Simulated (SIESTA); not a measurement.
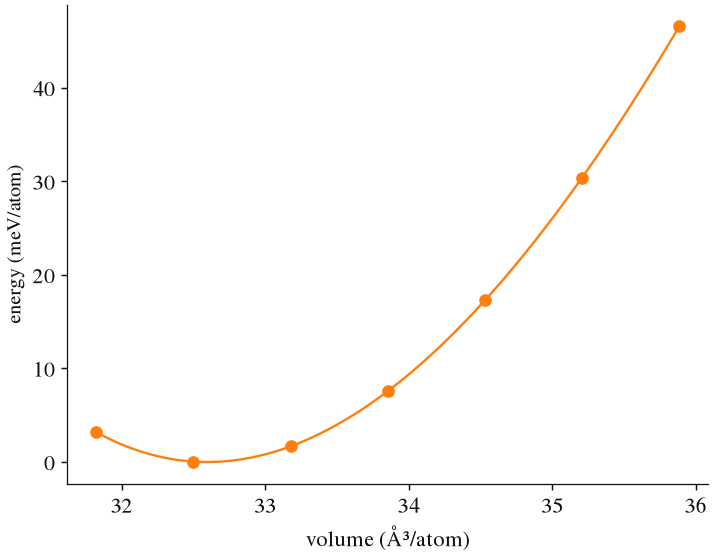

Plotted: energy against volume for BiTe, space group Fm-3m (No. 225).

Structure:
```cif
data_structure
_symmetry_space_group_name_H-M 'P 1'
_symmetry_Int_Tables_number 1
_cell_length_a 4.5750
_cell_length_b 4.5750
_cell_length_c 4.5750
_cell_angle_alpha 60.000
_cell_angle_beta 60.000
_cell_angle_gamma 60.000
_cell_volume 67.71
loop_
_atom_site_label
_atom_site_type_symbol
_atom_site_fract_x
_atom_site_fract_y
_atom_site_fract_z
_atom_site_occupancy
Bi1 Bi 0.00000 0.00000 0.00000 1
Te1 Te 0.50000 0.50000 0.50000 1
```

Computed with SIESTA 5.4.2: DFT in numerical atomic orbitals with pseudopotentials, no spin polarisation; energies at scaled volumes of the given cell, shape and fractions fixed, counted from the fit's minimum, third-order Birch-Murnaghan fit. Level: LDA.

k mesh 7×7×7; occupations Fermi–Dirac; smearing width 0.05 eV; potentials PseudoDojo 0.4 standard, converted to PSML, two zetas on semicore shells; program settings basis DZP, mesh cutoff 500 Ry.

This calculation gives: equilibrium volume 32.60 Å³/atom and bulk modulus 53.5 GPa.

Now Bi is replaced by Ba on all its sites, which gives BaTe in the same structure. How do these quantities change?

The equilibrium volume rises from 32.60 to 41.37 Å³/atom (+27 %) and the bulk modulus falls from 53.5 to 33.6 GPa (−37 %).

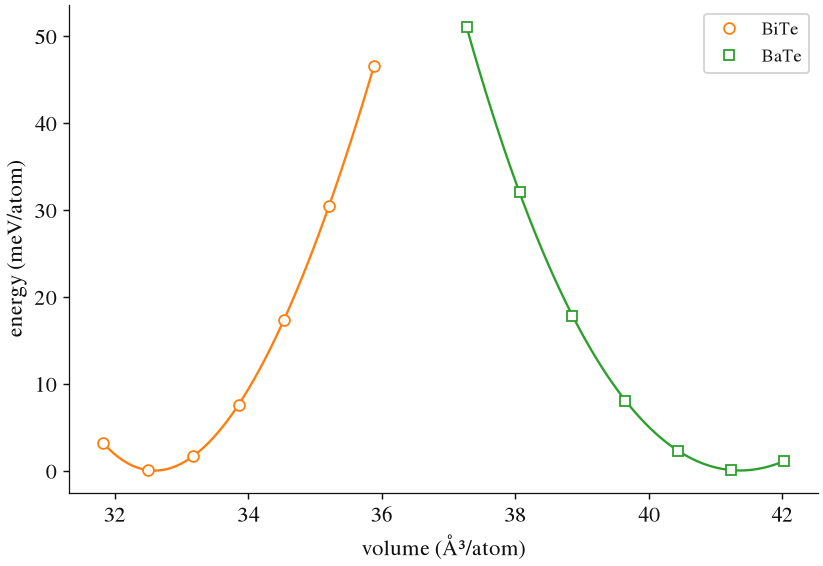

The two results together.

For BiTe, limits of the calculation: mulliken charges of long orbitals; spin-orbit coupling left out, heavy elements.

For BaTe, limits of the calculation: mulliken charges of long orbitals.

V0 and the bulk modulus come from third-order Birch–Murnaghan fits.

Time and hardware: of two timed runs behind this (LDA equation of state; inputs of 2 atoms), the shorter took 2.1 min of wall time and the longer 2.8 min, on one thread of Arm Neoverse V1 or Arm Neoverse V2. The hosts were shared, so the times are rough.
